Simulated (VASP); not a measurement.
# A series of single points on SrCl2

System: SrCl2 (Fm-3m, 3 atoms in the cell).
Method: Kohn-Sham DFT of a periodic cell, PBE, VASP PAW PBE potentials, recommended, no spin polarisation (VASP 6.6.1).

The 7 runs differ only in the geometry, by an even scaling of the cell at fixed fractional positions. The structure derives from an entry of the Crystallography Open Database.

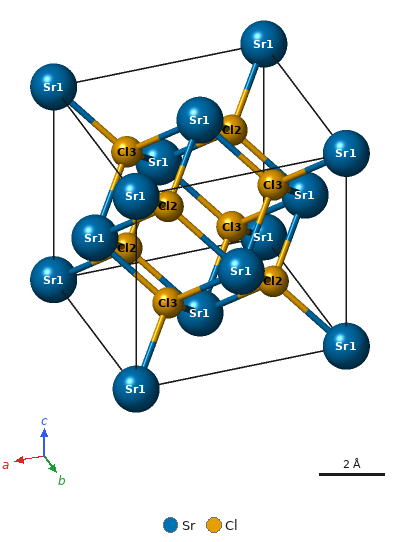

Figure 1. The structure of run 4 (ball-and-stick view of the cell 4 times as large as that of the calculation, set on its symmetry axes, seen at an oblique angle; atoms are numbered from 1 in the order of the input).

**INCAR of run 4**
```
PREC     = Accurate       # precision mode
ENCUT    = 520            # plane-wave cutoff, eV
EDIFF    = 1E-7           # SCF threshold, eV
ISMEAR   = -1             # smearing method
SIGMA    = 0.05           # smearing width, eV
LREAL    = False          # projectors in reciprocal space
LASPH    = True           # aspherical terms in the spheres
NELM     = 60             # most SCF steps
ALGO     = Normal         # electronic algorithm
ISIF     = 2              # what is computed and relaxed
LWAVE    = False          # write WAVECAR
LCHARG   = True           # write CHGCAR
GGA      = PE             # functional
LELF     = True           # ELF
LVHAR    = True         
NBANDS   = 19             # bands
```

**KPOINTS of run 4**
```
regular mesh
0
Gamma
  7 7 7
```

**POSCAR of run 4**
```
SrCl2
1.0
    0.0000000000      3.4883500000      3.4883500000
    3.4883500000      0.0000000000      3.4883500000
    3.4883500000      3.4883500000      0.0000000000
Sr Cl
1 2
Direct
    0.0000000000      0.0000000000      0.0000000000
    0.7500000000      0.7500000000      0.7500000000
    0.2500000000      0.2500000000      0.2500000000
```

Command:
```bash
cat potpaw_PBE.64/Sr_sv/POTCAR potpaw_PBE.64/Cl/POTCAR > POTCAR
mpirun -np 1 vasp_std > vasp.out
```

Run 2 has the same physical settings and fractional positions; its lattice vectors (Å) are:
```
   0.000000    3.441204    3.441204
   3.441204    0.000000    3.441204
   3.441204    3.441204    0.000000
```

**Results, with one run withheld**

```csv
run,volume per atom (Å³),"free energy per atom, from the lowest run given (meV)",pressure (GPa),gap on the mesh (eV)
1,26.601,28.52,3.80,5.58
2,27.167,?,?,?
3,27.733,8.26,1.89,5.45
4,28.299,2.86,1.08,5.37
5,28.865,0.21,0.34,5.30
6,29.431,0.00,−0.31,5.22
7,29.997,1.99,−0.90,5.15
```

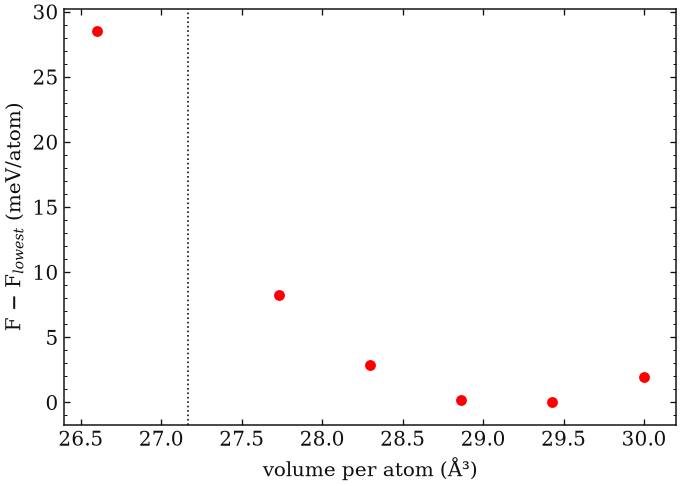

Figure 2. Free energy per atom of the runs given; the dotted line marks run 2.

What should run 2 give?

A cubic polynomial in V^(−2/3) (the Birch–Murnaghan form), fitted to the 6 runs given, misses them by at most 0.01 meV per atom. With x = V^(−2/3) − 0.10730 Å⁻², it reads F = 1.8952 + 2285.4 x + 6.2757e+05 x² + 1.6348e+06 x³ (meV per atom). At run 2 it gives 16.69 meV per atom, and the run itself gives 16.69. The slope of the fit gives a pressure −dF/dV of 2.85 GPa there, and the run prints 2.80 GPa. The two needn't agree exactly: the fit is approximate, and the printed stress carries an error of its own. The fit has its minimum at 29.197 Å³ per atom, where V d²F/dV² gives 33.6 GPa: the bulk modulus at this level, since symmetry fixes the shape and the positions. The gap on the mesh goes, without turning, from 5.58 eV in run 1 to 5.15 eV in run 7; run 2 has 5.54 eV. These are gaps of this functional on this mesh, which can miss the band edges; they aren't the measured gap.

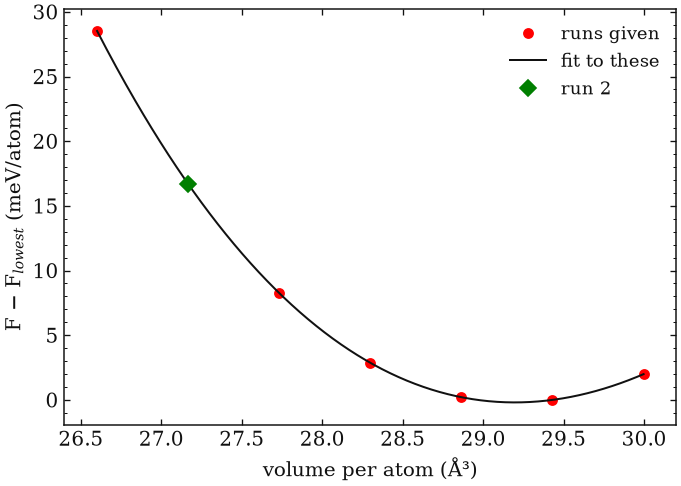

Figure 3. The fit and the withheld run.

**OSZICAR and lines of OUTCAR (run 2)**
```
N       E                     dE             d eps       ncg     rms          rms(c)
DAV:   1     0.139324186117E+03    0.13932E+03   -0.11377E+04   760   0.114E+03
DAV:   2    -0.422377383630E+01   -0.14355E+03   -0.13903E+03   984   0.224E+02
DAV:   3    -0.127299276817E+02   -0.85062E+01   -0.84752E+01  1031   0.539E+01
DAV:   4    -0.130025630734E+02   -0.27264E+00   -0.27223E+00  1258   0.781E+00
DAV:   5    -0.130051934163E+02   -0.26303E-02   -0.26302E-02  1045   0.742E-01    0.142E+01
DAV:   6    -0.127243427348E+02    0.28085E+00   -0.55574E-01   872   0.422E+00    0.906E+00
DAV:   7    -0.127347541047E+02   -0.10411E-01   -0.37397E-01  1022   0.368E+00    0.204E+00
DAV:   8    -0.127384420469E+02   -0.36879E-02   -0.56941E-02   880   0.131E+00    0.435E-01
DAV:   9    -0.127394016306E+02   -0.95958E-03   -0.19183E-03   967   0.272E-01    0.159E-01
DAV:  10    -0.127407396398E+02   -0.13380E-02   -0.92687E-04   807   0.179E-01    0.421E-02
DAV:  11    -0.127408531144E+02   -0.11347E-03   -0.78386E-05   965   0.501E-02    0.427E-02
DAV:  12    -0.127408758845E+02   -0.22770E-04   -0.28273E-05   831   0.271E-02    0.902E-03
DAV:  13    -0.127408762152E+02   -0.33067E-06   -0.72831E-07  1033   0.529E-03    0.510E-03
DAV:  14    -0.127408762225E+02   -0.72832E-08   -0.34493E-07   790   0.363E-03
   1 F= -.12740876E+02 E0= -.12740876E+02  d E =-.973402E-10
[... from OUTCAR:]
  free energy    TOTEN  =       -12.74087622 eV
  energy without entropy =      -12.74087622  energy(sigma->0) =      -12.74087622
 E-fermi :   1.4320     XC(G=0):  -8.4602     alpha+bet : -8.7594
  free  energy   TOTEN  =       -12.7408762225 eV
  energy  without entropy=      -12.7408762224  energy(sigma->0) =      -12.74087622
```

Wall time of the runs with 3 atoms in the input: PBE equation of state (6 runs), 18 to 35 s each; PBE single point, 25 s. They ran on one MPI rank of Intel Xeon 6975P-C (Granite Rapids). Each time covers all that its run computed. The hosts were shared, so the times are rough.
